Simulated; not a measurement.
```
Li W N
1.0
     2.96089    0.00000    0.00000
    -1.48045    2.56421    0.00000
     0.00000    0.00000   16.21005
Li W N
3 3 6
Direct
  0.66667 0.33333 0.50424
  0.33333 0.66667 0.83757
  0.00000 0.00000 0.17091
  0.00000 0.00000 0.99669
  0.66667 0.33333 0.33002
  0.33333 0.66667 0.66335
  0.66667 0.33333 0.73726
  0.00000 0.00000 0.40392
  0.33333 0.66667 0.07059
  0.66667 0.33333 0.92182
  0.00000 0.00000 0.58848
  0.33333 0.66667 0.25515
```

Space group R3m; not relaxed (largest force 0.8 eV/Å); the calculation finds a residual pressure of about −13 GPa at this fixed cell. The cell comes from a database of computed structures, not from a measurement.

These are results of an electronic-structure code, DFT LDA, scalar-relativistic, plane waves, PAW, not measurements.

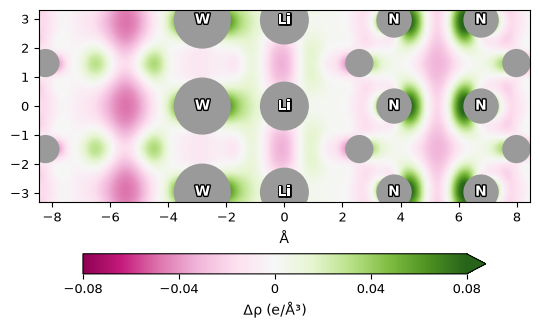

LiWN2. Density of the crystal less the densities of its Li sublattice and of the rest (W and N), each computed alone with the atoms in place (the rest with spin, the Li sublattice without): a map on the (11̄0) plane of the conventional cell, with grey discs over the atomic cores. Cores are masked to 0.8 Å (Li), 1.0 Å (W) and 0.6 Å (N).

In a PAW calculation such maps are meaningful between the atoms, not at the nuclei.

Q: What does the difference density show?

A: Over the whole cell, outside the masked cores, the largest gain lies at the edge of the masked core of N, and the largest loss, 0.05 e/Å³, lies 1.7 Å from a lithium nucleus and 2.2 Å from a nitrogen one. About 0.3 e is rearranged for each Li atom. By Bader's partition Li carries +0.88 e, so it gives electrons to the rest.

Q: What is E(crystal) − E(Li sublattice) − E(rest) for each Li atom?

A: E(crystal) − E(Li sublattice) − E(rest) is −3.8 eV for each Li atom (negative: bound). The references are the frozen sublattices, not the elements, so this isn't a formation energy. A moment in a sublattice run without spin would make it less negative.

Time and hardware: 3 timed runs behind this took 81 s to 2 min of wall time each, on one thread of Arm Neoverse N1. Launch command: `dft run input.yaml --threads 1 --pin off --max-ram 2560MiB --backend cpu --events-out ev --progress --plain --runs-dir out`. The hosts were shared with other jobs. The program was a development build.
